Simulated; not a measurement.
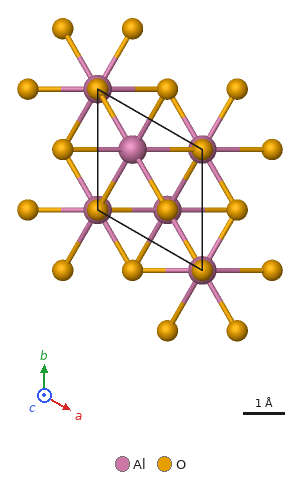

Crystalline Al$_{2}$O$_{3}$ (R3m): the cell is strained in shear in the xy plane, with the atoms kept at their fractional coordinates. x, y and z are the Cartesian axes of the input. The picture shows the reference cell. Style: ball-and-stick. Shown: the conventional cell (3 times the calculation's cell), along the c axis. Lengths and directions refer to the drawn axes.

Computed with an electronic-structure code, DFT r2SCAN, scalar-relativistic, plane waves, PAW. (plane-wave cutoff 500 eV; k-point mesh 12 × 12 × 12; occupations gaussian; smearing width 0.05 eV; no spin polarisation). Energies (free energies at the smearing named) are counted from the relaxed crystal.

Input file:
```yaml
crystal:
  lattice:
    - [1.5013901929, 0.866828032, 5.780028507]
    - [-1.5013901929, 0.866828032, 5.780028507]
    - [0.0, -1.7336560641, 5.780028507]
  atoms:
    - { symbol: Al, position: [0.8069506708, 0.8069506708, 0.8069506708] }
    - { symbol: Al, position: [0.3066814008, 0.3066814008, 0.3066814008] }
    - { symbol: O, position: [0.9719496606, 0.9719496606, 0.9719496606] }
    - { symbol: O, position: [0.4178672343, 0.4178672343, 0.4178672343] }
    - { symbol: O, position: [0.1935500134, 0.1935500134, 0.1935500134] }
basis:
  ecutwfc: 500
kpoints:
  mp_grid: { grid: [12, 12, 12] }
hamiltonian:
  xc: r2scan
scf:
  occupations: { method: gaussian, width: 0.05 }
output:
  forces: true
  stress: true
  eigenvalues: true
```

Command:
```bash
dft run input.yaml --threads 1 --pin off --max-ram 2560MiB --backend cpu --events-out ev --progress --plain --runs-dir out
```

Give the energy at each point (the strain: −0.040, −0.020, 0.000, 0.010, 0.030).

```tsv
engineering shear strain	energy change (meV/atom)
−0.040	8.2
−0.020	2.0
0.000	0.0
0.010	0.5
0.030	4.6
```

The lowest computed point lies at the strain 0.00 (0.0 meV/atom). At the ends of the scan the energy is 8.2 meV/atom (−0.04) and 4.6 meV/atom (0.03). The curvature at zero strain, (1/V) d²E/dε², is about 180 GPa; it is C₆₆ with clamped ions. The distortion takes the space group from R3m to P1. At the strain −0.04 the cell of the drawing goes a 3.003 → 3.055 Å, b 3.003 → 3.003 Å, γ 120.0° → 121.7°.

The computed profile:

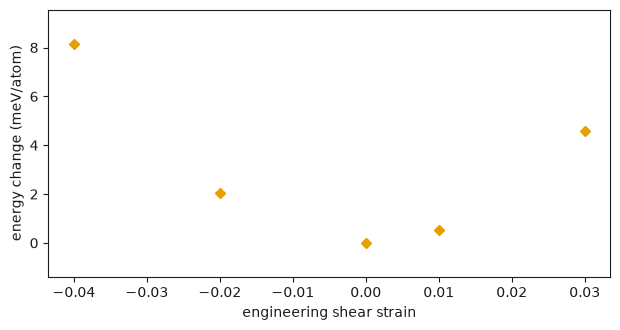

Timing: 4 of the runs behind this (r2SCAN single point; inputs of 5 atoms) took 1.7 to 3.2 min of wall time each, on one thread of Intel Xeon at 2.7 GHz. The hosts were shared, so the times are rough. The program was a development build.
